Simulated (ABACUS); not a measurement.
## Run report: GaN, band-structure run (part 2 of 2)

Continued. System: GaN (F-43m, 2 atoms in the cell). Method: Kohn-Sham DFT of a periodic cell, LDA, GBRV ultrasoft 1.5 LDA, no spin polarisation (ABACUS 3.10.1); cutoff 544.23 eV, 8×8×8 k-mesh, fermi-dirac of 0.05 eV. The structure derives from a Materials Project entry.

Geometry of the input (Å; fractional positions):
```
0.0000  2.2535  2.2535
2.2535  0.0000  2.2535
2.2535  2.2535  0.0000
Ga 0.0000  0.0000  0.0000
N  0.2500  0.2500  0.2500
```

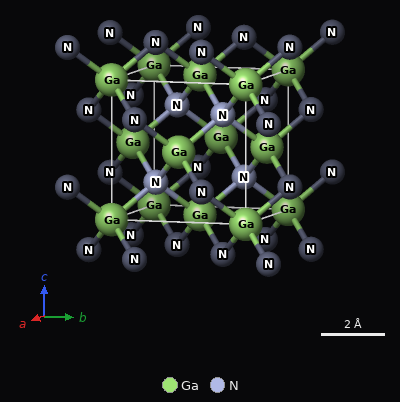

Figure 1. The structure as given in the input (ball-and-stick view of the cell 4 times as large as that of the calculation, set on its symmetry axes, seen slightly off an axis; neighbours outside the cell are drawn fainter).

### Log, continued
```
 -------------------------------------------
 SELF-CONSISTENT
 -------------------------------------------
                                 init_chg = atomic

 PW ALGORITHM --------------- ION=   1  ELEC=   1--------------------------------

 Density error is 5.75887467418
                          Error Threshold = 0.01
----------------------------------------------------------
     Energy           Rydberg                 eV
----------------------------------------------------------
 E_KohnSham     -431.8308076066      -5875.3595553919
 E_Harris       -487.5691230005      -6633.7182416697
 E_Fermi        0.9506799345         12.9346640832
----------------------------------------------------------

 PW ALGORITHM --------------- ION=   1  ELEC=   2--------------------------------

 Density error is 4.42878949043
                          Error Threshold = 0.01
----------------------------------------------------------
     Energy           Rydberg                 eV
----------------------------------------------------------
 E_KohnSham     -434.6270065725      -5913.4037940695
 E_Harris       -398.1076874384      -5416.5329667648
 E_Fermi        0.9566303034         13.0156230062
----------------------------------------------------------

 PW ALGORITHM --------------- ION=   1  ELEC=   3--------------------------------

 Density error is 0.226788087542
                          Error Threshold = 0.01
----------------------------------------------------------
     Energy           Rydberg                 eV
----------------------------------------------------------
 E_KohnSham     -435.2194722479      -5921.4647031241
 E_Harris       -425.1691230142      -5784.7226866556
 E_Fermi        0.7923430969         10.7803808882
----------------------------------------------------------

 PW ALGORITHM --------------- ION=   1  ELEC=   4--------------------------------

 Density error is 0.063463317997
                          Error Threshold = 0.000944950364759
----------------------------------------------------------
     Energy           Rydberg                 eV
----------------------------------------------------------
 E_KohnSham     -435.1969837828      -5921.1587318600
 E_Harris       -429.7617584995      -5847.2086980935
 E_Fermi        0.8322784391         11.3237290948
----------------------------------------------------------

 PW ALGORITHM --------------- ION=   1  ELEC=   5--------------------------------

 Density error is 0.000431832679277
                          Error Threshold = 0.000264430491654
----------------------------------------------------------
     Energy           Rydberg                 eV
----------------------------------------------------------
 E_KohnSham     -435.2123037155      -5921.3671702372
 E_Harris       -435.5885112985      -5926.4857369966
 E_Fermi        0.8349172920         11.3596325293
----------------------------------------------------------

 PW ALGORITHM --------------- ION=   1  ELEC=   6--------------------------------

 Density error is 0.000151611805763
                          Error Threshold = 1.79930283032e-06
----------------------------------------------------------
     Energy           Rydberg                 eV
----------------------------------------------------------
 E_KohnSham     -435.2125254390      -5921.3701869408
 E_Harris       -434.9417043073      -5917.6854764101
 E_Fermi        0.8354719902         11.3671795862
----------------------------------------------------------

 PW ALGORITHM --------------- ION=   1  ELEC=   7--------------------------------

 Density error is 2.5914912774e-07
                          Error Threshold = 6.31715857344e-07
----------------------------------------------------------
     Energy           Rydberg                 eV
----------------------------------------------------------
 E_KohnSham     -435.2125545012      -5921.3705823513
 E_Harris       -435.2031290071      -5921.2423419260
 E_Fermi        0.8351683940         11.3630489478
----------------------------------------------------------

 PW ALGORITHM --------------- ION=   1  ELEC=   8--------------------------------

 Density error is 9.52463730765e-08
                          Error Threshold = 1.07978803225e-09
----------------------------------------------------------
     Energy           Rydberg                 eV
----------------------------------------------------------
 E_KohnSham     -435.2125546476      -5921.3705843432
 E_Harris       -435.2193884824      -5921.4635634368
 E_Fermi        0.8352846584         11.3646308068
----------------------------------------------------------

 PW ALGORITHM --------------- ION=   1  ELEC=   9--------------------------------

 Density error is 3.46420290818e-09
                          Error Threshold = 3.96859887819e-10
----------------------------------------------------------
     Energy           Rydberg                 eV
----------------------------------------------------------
 E_KohnSham     -435.2125546738      -5921.3705847000
 E_KS(sigma->0) -435.2125546738      -5921.3705846998
 E_Harris       -435.2112307483      -5921.3525717701
 E_band         -35.4195709463       -481.9079855849
 E_one_elec     -337.2946391472      -4589.1289972555
 E_Hartree      180.9650081709       2462.1552497409
 E_xc           -53.2019258475       -723.8493360998
 E_Ewald        -225.6809978500      -3070.5475010853
 E_entropy(-TS) -0.0000000000        -0.0000000004
 E_descf        0.0000000000         0.0000000000
 E_exx          0.0000000000         0.0000000000
 E_Fermi        0.8352279200         11.3638588410
----------------------------------------------------------

 charge density convergence is achieved
 final etot is -5921.3705847 eV
 EFERMI = 11.363858841 eV
The vacuum level is 12.112102663 eV

 STATE ENERGY(eV) AND OCCUPATIONS    NSPIN == 1
 1/8 kpoint (Cartesian) = 0.0000 0.0000 0.0000 (645 pws)
       1       -81.8460     0.00390625
       2       -81.8460     0.00390625
       3       -81.8460     0.00390625
       4       -5.34130     0.00390625
       5       -3.03287     0.00390625
       6       -3.03287     0.00390625
       7       -3.03287     0.00390625
       8       -2.70937     0.00390625
       9       -2.70937     0.00390625
      10        10.4702     0.00390625
      11        10.4702     0.00390625
      12        10.4702     0.00390625
      13        12.2098    1.75391e-10
      14        20.5873    3.00469e-83
      15        20.5873    3.00469e-83
      16        20.5873    3.00469e-83
      17        27.7495        0.00000
      18        29.1027        0.00000
      19        29.1027        0.00000
      20        29.1027        0.00000
      21        30.1341        0.00000
      22        30.1341        0.00000

 2/8 kpoint (Cartesian) = 0.027735 0.027735 0.027735 (649 pws)
       1       -81.8466      0.0312500
       2       -81.8460      0.0312500
       3       -81.8460      0.0312500
       4       -5.16914      0.0312500
       5       -3.01217      0.0312500
       6       -3.01217      0.0312500
       7       -2.96686      0.0312500
       8       -2.71104      0.0312500
       9       -2.71104      0.0312500
      10        8.95003      0.0312500
      11        10.3055      0.0312500
      12        10.3055      0.0312500
      13        13.3323    2.49429e-19
      14        19.8738    3.78640e-76
      15        20.8267    2.00241e-84
      16        20.8267    2.00241e-84
      17        27.5147        0.00000
      18        27.5239        0.00000
      19        27.5239        0.00000
      20        29.7746        0.00000
      21        32.6490        0.00000
      22        32.6490        0.00000

 3/8 kpoint (Cartesian) = 0.055469 0.055469 0.055469 (646 pws)
       1       -81.8469      0.0312500
       2       -81.8461      0.0312500
       3       -81.8461      0.0312500
       4       -4.79387      0.0312500
       5       -2.97148      0.0312500
       6       -2.97148      0.0312500
       7       -2.70472      0.0312500
       8       -2.70472      0.0312500
       9       -2.64700      0.0312500
      10        6.60332      0.0312500
      11        9.94162      0.0312500
      12        9.94162      0.0312500
      13        14.4796    2.70256e-29
      14        19.0739    3.35797e-69
      15        21.0560    2.04070e-86
      16        21.0560    2.04070e-86
      17        26.2580        0.00000
      18        27.1400        0.00000
      19        27.1400        0.00000
      20        32.8401        0.00000
      21        35.8131        0.00000
      22        35.8131        0.00000

 4/8 kpoint (Cartesian) = 0.083204 0.083204 0.083204 (658 pws)
       1       -81.8479      0.0312500
       2       -81.8465      0.0312500
       3       -81.8465      0.0312500
       4       -4.52989      0.0312500
       5       -2.94859      0.0312500
       6       -2.94859      0.0312500
       7       -2.67905      0.0312500
       8       -2.67905      0.0312500
       9       -1.90600      0.0312500
      10        4.40558      0.0312500
      11        9.61493      0.0312500
      12        9.61493      0.0312500
      13        14.9352    2.97973e-33
      14        18.9800    2.19591e-68
      15        20.8386    1.57891e-84
      16        20.8386    1.57891e-84
      17        25.8092        0.00000
      18        28.5245        0.00000
      19        28.5245        0.00000
      20        33.9479        0.00000
      21        36.2044        0.00000
      22        36.2044        0.00000

 5/8 kpoint (Cartesian) = 0.11094 0.11094 0.11094 (652 pws)
       1       -81.8485      0.0156250
       2       -81.8461      0.0156250
       3       -81.8461      0.0156250
       4       -4.45966      0.0156250
       5       -2.94457      0.0156250
       6       -2.94457      0.0156250
       7       -2.66233      0.0156250
       8       -2.66233      0.0156250
       9       -1.34525      0.0156250
      10        3.34225      0.0156250
      11        9.48828      0.0156250
      12        9.48828      0.0156250
      13        14.9988    4.17765e-34
      14        19.0647    2.01970e-69
      15        20.6721    2.20327e-83
      16        20.6721    2.20327e-83
      17        25.8462        0.00000
      18        29.8818        0.00000
      19        29.8818        0.00000
      20        33.4539        0.00000
      21        34.6538        0.00000
      22        34.6538        0.00000

 6/8 kpoint (Cartesian) = 0.0000 0.0000 0.055469 (665 pws)
       1       -81.8467      0.0234375
       2       -81.8466      0.0234375
       3       -81.8466      0.0234375
       4       -5.11314      0.0234375
       5       -2.99290      0.0234375
       6       -2.99290      0.0234375
       7       -2.97185      0.0234375
       8       -2.72281      0.0234375
       9       -2.69806      0.0234375
      10        9.00298      0.0234375
      11        9.98558      0.0234375
      12        9.98558      0.0234375
      13        13.6960    1.29765e-22
      14        19.3697    6.79585e-72
      15        21.0872    8.19833e-87
      16        21.0872    8.19833e-87
      17        24.8657        0.00000
      18        29.8471        0.00000
      19        30.1803        0.00000
      20        30.1803        0.00000
      21        30.5077        0.00000
      22        32.0298        0.00000

[... levels at 2 further k points ...]

------------------------------------------------------------------------------------------
 TOTAL-FORCE (eV/Angstrom)
------------------------------------------------------------------------------------------
                       Ga1         0.0000000000         0.0000000000         0.0000000000
                        N1         0.0000000000         0.0000000000         0.0000000000
------------------------------------------------------------------------------------------

----------------------------------------------------------------
 TOTAL-STRESS (KBAR)
----------------------------------------------------------------
       -62.7285124744         0.0000000000         0.0000000000
        -0.0000000000       -62.7285124744         0.0000000000
         0.0000000000         0.0000000000       -62.7285124744
----------------------------------------------------------------
 TOTAL-PRESSURE: -62.728512 KBAR

 --------------------------------------------
 !FINAL_ETOT_IS -5921.3705847000464928 eV
 --------------------------------------------
```

### Standard output
```
ABACUS v3.10.1

               Atomic-orbital Based Ab-initio Computation at UStc

%%%%%%%%%%%%%%%%%%%%%%%%%%%%%%%%%%%%%%%%%%%%%%%%%%%%%%%%%%%%%%%%%%%%%%%%%%%%%%%%%%%%%%%%%%%%%%%%%%%%%%%%%
 Warning: the number of valence electrons in pseudopotential > 3 for Ga: [Ar] 3d10 4s2 4p1
 Pseudopotentials with additional electrons can yield (more) accurate outcomes, but may be less efficient.
 If you're confident that your chosen pseudopotential is appropriate, you can safely ignore this warning.
%%%%%%%%%%%%%%%%%%%%%%%%%%%%%%%%%%%%%%%%%%%%%%%%%%%%%%%%%%%%%%%%%%%%%%%%%%%%%%%%%%%%%%%%%%%%%%%%%%%%%%%%%

 UNIFORM GRID DIM        : 25 * 25 * 25
 UNIFORM GRID DIM(BIG)   : 36 * 36 * 36
 UNIFORM GRID DIM(DENSE) : 36 * 36 * 36
 ---------------------------------------------------------
 Self-consistent calculations for electrons
 ---------------------------------------------------------
 SPIN    KPOINTS         PROCESSORS  THREADS
 1       29              4           4
 ---------------------------------------------------------
 Use plane wave basis
 ---------------------------------------------------------
 ELEMENT NATOM       XC
 Ga      1
 N       1
 ---------------------------------------------------------
 Initial plane wave basis and FFT box
 ---------------------------------------------------------
 -------------------------------------------
 SELF-CONSISTENT :
 -------------------------------------------
 START CHARGE      : atomic
 ITER       ETOT/eV          EDIFF/eV         DRHO
 DA1     -5.87535956e+03   0.00000000e+00   5.7589e+00
 DA2     -5.91340379e+03  -3.80442387e+01   4.4288e+00
 DA3     -5.92146470e+03  -8.06090905e+00   2.2679e-01
 DA4     -5.92115873e+03   3.05971264e-01   6.3463e-02
 DA5     -5.92136717e+03  -2.08438377e-01   4.3183e-04
 DA6     -5.92137019e+03  -3.01670360e-03   1.5161e-04
 DA7     -5.92137058e+03  -3.95410498e-04   2.5915e-07
 DA8     -5.92137058e+03  -1.99189581e-06   9.5246e-08
 DA9     -5.92137058e+03  -3.56809369e-07   3.4642e-09
----------------------------------------------------------------
 TOTAL-STRESS (KBAR)
----------------------------------------------------------------
       -62.7285124744         0.0000000000         0.0000000000
        -0.0000000000       -62.7285124744         0.0000000000
         0.0000000000         0.0000000000       -62.7285124744
----------------------------------------------------------------
 TOTAL-PRESSURE: -62.728512 KBAR
```

### Results in brief

| quantity | value |
| --- | --- |
| outcome | converged |
| space group (tolerance 0.01 Å) | F-43m (216) |
| electrons treated | 24 |
| free energy | −5921.3706 eV |
| Fermi energy of the self-consistent step | 11.364 eV |
| gap on the k-point mesh | 1.74 eV |
| pressure | −6.27 GPa |
| largest force (length of the vector) | under 0.001 eV/Å |

### Notes

The cell is under a tension of 6.3 GPa at this level, so it is not at its volume of zero pressure.

Hardware: 4 MPI ranks of AMD EPYC 9R45 (Zen 5). The host was shared with other jobs.
